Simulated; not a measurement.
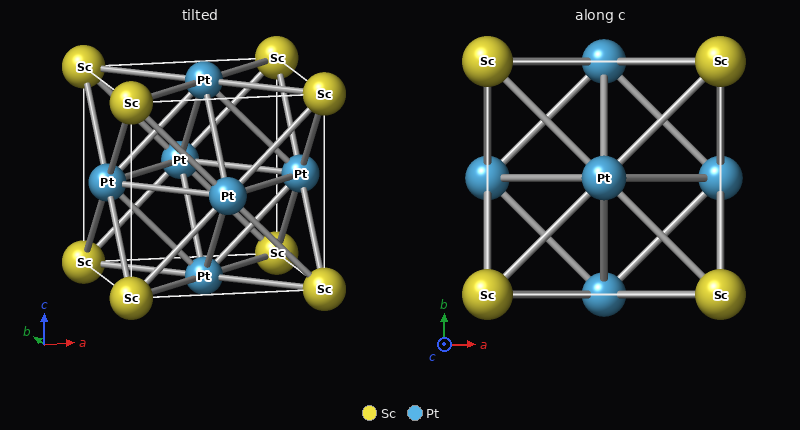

Ball-and-stick drawing of the structure, looking slightly off an axis and along the c axis. The box is the conventional unit cell; atoms on or close to its faces, edges and corners are drawn wherever they repeat.

### What is the formula unit?

ScPt3. The cell holds 1 Sc, 3 Pt, counting shared atoms by their share.

### Which Bravais lattice does it have?

Primitive cubic.

### Determine the space group.

Pm-3m (No. 221), with Sc on 1a and Pt on 3c.

### Identify the structure type.

Cu₃Au (L1₂) type.

### What is the topology of the bonding, in broad terms?

The bonds build a three-dimensional framework.

The model was built from a structure as deposited in the Crystallography Open Database. Earlier steps of the study, as a rule a relaxation of our own, may have changed the cell and positions, so they can lie some per cent off the listed ones. A calculation with the program used it as input.

A run of the LDA phonon calculation behind this needed 3.7 min on one thread of Arm Neoverse V1, with a peak memory of 1.6 GiB. The host was shared, so the time is rough. The program was a development build.
